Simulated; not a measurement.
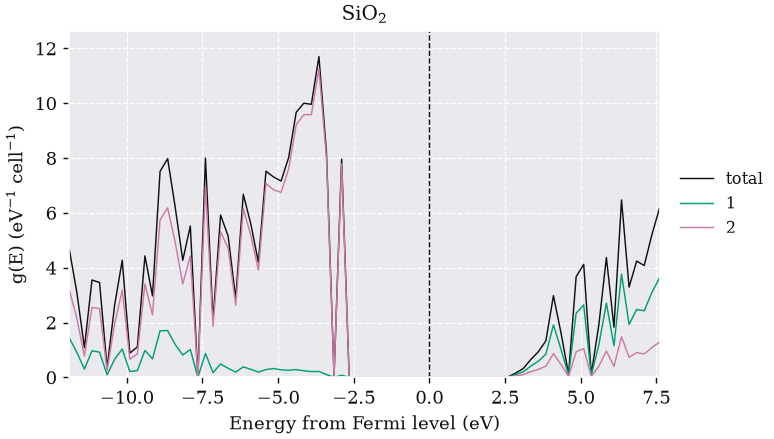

Density of states. Energies are counted from the Fermi level. The partial curves are projected on Löwdin-orthogonalised atomic shells.

The material is SiO₂, space group P1 (No. 1), 12 atoms in the cell; a = 4.75 Å, b = 4.59 Å, c = 6.07 Å, α = 90.91°, β = 93.36°, γ = 105.96°.

DFT with r2SCAN, PAW plane waves, no spin polarisation, 4×4×3 k mesh, 500 eV cutoff, Fermi-Dirac smearing of 0.1 eV.

> The numbered curves are projections. Which is which? The candidates: O, Si.

1 is Si; 2 is O.

> Is there a gap at the Fermi level, and how wide?

There is a gap; over the k points computed it is 5.47 eV.

The atoms aren't at rest in this cell (largest force 1.8 eV/Å), so the relaxed material can differ.

Cost: the run behind this (12 atoms in its input) needed 49 s on one thread (processor not recorded). The program was a development build.
